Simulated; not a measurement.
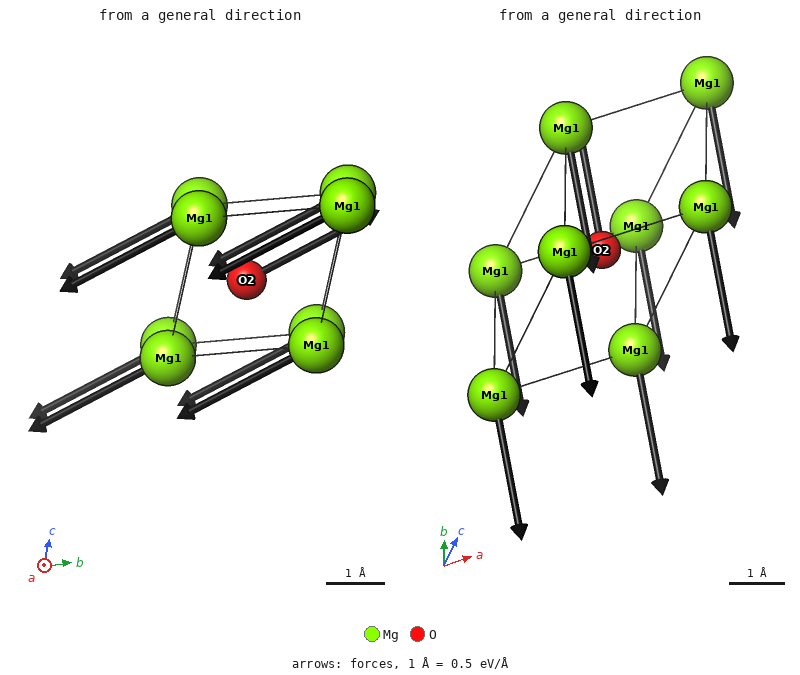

Drawn in the spheres-only manner and seen from two general directions. The outline marks the simulation cell. The arrows are the computed forces on the atoms.

System: MgO. Setup: DFT PBE, scalar-relativistic, plane waves, PAW; an energy cutoff of 420 eV, k-mesh 10×10×10, Gaussian smearing of 0.05 eV, no spin polarisation.

> Could this be the end point of a relaxation?

No. The atoms still feel forces of up to about 1.2 eV/Å, far above a usual threshold of 0.01 to 0.03 eV/Å.

> Where does the largest force act?

Mg1 and O2, about 1.2 eV/Å.

The structure comes from a measured structure from the Crystallography Open Database. The cell was then strained or its atoms displaced on purpose. The program was used for an electronic-structure calculation on it.

Time and hardware: the PBE single point behind this (2 atoms in its input) took 3.5 s of wall time on one thread of Intel Xeon Platinum 8488C (Sapphire Rapids), with a peak memory of 0.41 GiB. The host was shared with other jobs. The program was a development build.
